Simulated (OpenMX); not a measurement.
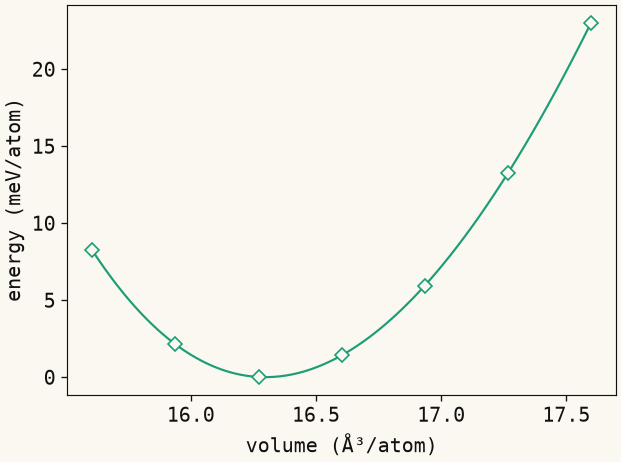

The figure shows the energy against volume.

How it was computed, with OpenMX 3.8.5: DFT in numerical atomic orbitals with pseudopotentials, no spin polarisation; energies at scaled volumes of the given cell, shape and fractions fixed, counted from the fit's minimum, third-order Birch-Murnaghan fit. Level: PBE.

Q: For which of these solids was it computed?
A. CsBr, Pm-3m (No. 221)
B. Al, Fm-3m (No. 225)
C. Sr, Im-3m (No. 229)

A: B, Al: energy from 0.00 meV/atom to 23.02 meV/atom, V0 16.3 Å³/atom, B0 82.6 GPa. The others give: CsBr, energy from 0.10 meV/atom to 23.91 meV/atom, V0 42.57 Å³/atom, B0 13.4 GPa; Sr, energy from 0.05 meV/atom to 22.38 meV/atom, V0 54.57 Å³/atom, B0 10.5 GPa.

Timing: 21 of the runs behind this (PBE single point) took 26 s to 2.8 min of wall time each (median 36 s), on one thread of Arm Neoverse V1. Launch command of the longest: `openmx CsBr.dat -nt 1 > CsBr.std`. The hosts were shared with other jobs.
